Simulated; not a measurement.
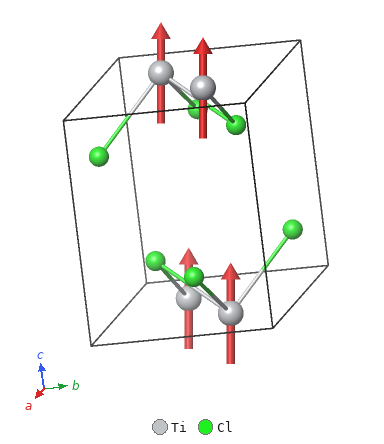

Crystal structure, ball-and-stick style, seen slightly off an axis. One cell (the run's own, in a reduced setting) is framed, with atoms on its boundary repeated. Arrows are the site magnetic moments above 0.25 μB (those induced on non-metal atoms are left out); longer means larger, and red and blue are up and down (without spin-orbit coupling the axis itself is arbitrary).

This is the state reached for TiCl3. All computed values are from DFT PBE+D3(BJ), scalar-relativistic, plane waves, PAW. Settings: a basis cut at 420 eV, k-points about 0.21 Å⁻¹ apart, Gaussian smearing of 0.1 eV, collinear spins.

Which kind of magnetic order is this?

Ferromagnetic (within this cell). Site moments: 2 Ti +0.8 μB. The net spin moment of the whole cell is 2.0 μB, including what lies between the atoms and on sites without an arrow.

The structure was taken from a structure as deposited in the Crystallography Open Database. What is shown is the relaxed result from DFT PBE+D3(BJ), scalar-relativistic, plane waves, PAW.

Cost: the PBE+D3(BJ) cell relaxation behind this (8 atoms in its input) needed 58 s (wall time) on 2 threads of Intel Xeon 6975P-C (Granite Rapids), with a peak memory of 0.97 GiB. The host was shared with other jobs. The program was a development build.
